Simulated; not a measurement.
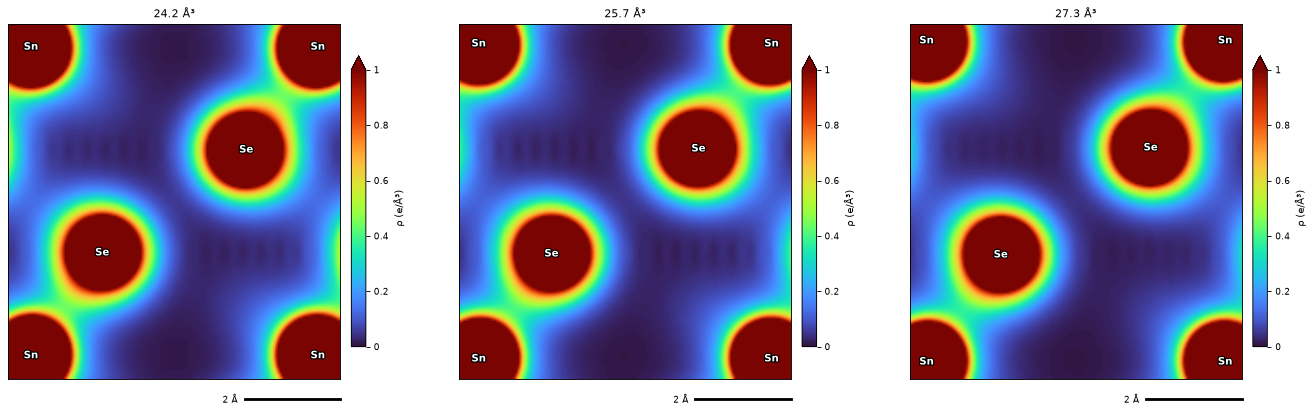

SnSe₂. The valence pseudo-density of cells scaled evenly to different volumes (given per atom above each panel), on the (110) plane of each (indices in the axes of the cell below), at one length scale and on one colour scale.

All numbers below come from an electronic-structure code, Kohn-Sham DFT of a periodic cell, RPBE with D3(BJ), built-in PAW.

The largest cell:

```cif
data_structure
_symmetry_space_group_name_H-M 'P 1'
_symmetry_Int_Tables_number 1
_cell_length_a 3.8857
_cell_length_b 3.8857
_cell_length_c 6.2563
_cell_angle_alpha 90.000
_cell_angle_beta 90.000
_cell_angle_gamma 120.000
_cell_volume 81.81
loop_
_atom_site_label
_atom_site_type_symbol
_atom_site_fract_x
_atom_site_fract_y
_atom_site_fract_z
_atom_site_occupancy
Sn1 Sn 0.00000 0.00000 0.00000 1
Se1 Se 0.66667 0.33333 0.75100 1
Se2 Se 0.33333 0.66667 0.24900 1
```

| volume (Å³/atom) | Sn–Se contact in the plane (Å) | ρ at its midpoint (e/Å³) | pressure (GPa) | gap on the mesh (eV) | 
| --- | --- | --- | --- | --- |
| 24.18 | 2.624 | 0.453 | −0.8 | 0.96 | 
| 24.70 | 2.643 | ? | ? | ? | 
| 25.73 | 2.679 | 0.416 | −5.2 | 0.89 | 
| 27.27 | 2.731 | 0.384 | −8.2 | 0.80 | 

Estimate the missing row, and compare with the calculation.

Answer. Over the known rows ln ρ falls by 1.54 per Å of Sn–Se distance (a least-squares line), which gives 0.440 e/Å³ at 2.643 Å; the calculation gives 0.440 e/Å³. For the pressure, a straight line in volume between the neighbouring rows gives −2.3 GPa; the calculation gives −2.4. For the gap on the mesh, a straight line in volume between the neighbouring rows gives 0.94 eV; the calculation gives 0.94.

Timing: 4 timed runs behind this (RPBE+D3(BJ) single point; inputs of 3 atoms) took 3.3 to 3.6 s of wall time each, on 2 threads of Arm Neoverse V1. Launch command: `dft run input.yaml --threads 2 --pin off --max-ram 5120MiB --backend cpu --events-out ev --progress --plain --runs-dir out`. The hosts were shared with other jobs. The program was a development build.
